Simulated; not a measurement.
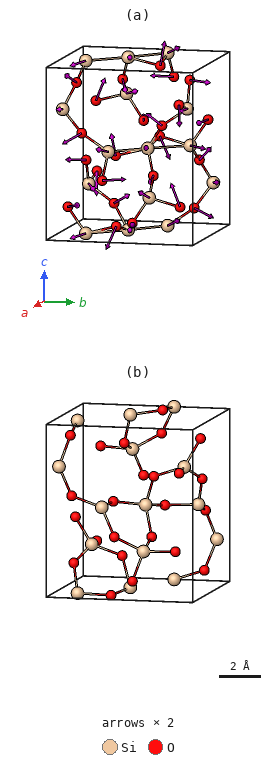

The structure of a crystal of SiO2 (set up in P4_12_12) before (top) and after (bottom) a relaxation, at one scale. The purple arrows give the displacements, magnified 2 times.

A ball-and-stick model of the cell of the calculation, seen slightly off an axis.

The calculation used DFT, PBE, plane-wave PAW, default files, scalar-relativistic. (plane-wave cutoff 420 eV; k-point mesh 3 × 3 × 3; occupations fermi dirac; smearing width 0.02 eV; no spin polarisation; atoms relaxed in a fixed cell; force threshold 0.02 eV/Å; at most 60 steps)

> Summarise the run.

The largest moves, 0.65 Å, are those of O atoms. By element the largest moves are O 0.65 Å, Si 0.45 Å. The lattice vectors keep their values. Near-neighbour distances that change, for instance: O–Si 2.483 → 1.645 Å, Si–Si 2.358 → 2.814 Å, O–Si 1.573 → 1.657 Å, O–Si 1.614 → 1.674 Å. New near contacts form: O–Si (2.48 → 1.65 Å). Bond angles that change, for instance: O–Si–O 131.8° → 94.6°, Si–O–Si 155.3° → 126.0°, O–Si–O 107.0° → 134.6°. The space group stays P4_12_12 (No. 92). After 7 accepted moves (8 points after the start) the energy has fallen by 907 meV per atom. Largest force component: 4.2 eV/Å at the start, 0.0091 eV/Å at the end. 1 step only repeated the SCF at the same geometry. The run took 57 s on 4 threads of Intel(R) Xeon(R) 6975P-C (Granite Rapids), on a shared host, peak memory 1.7 GiB.
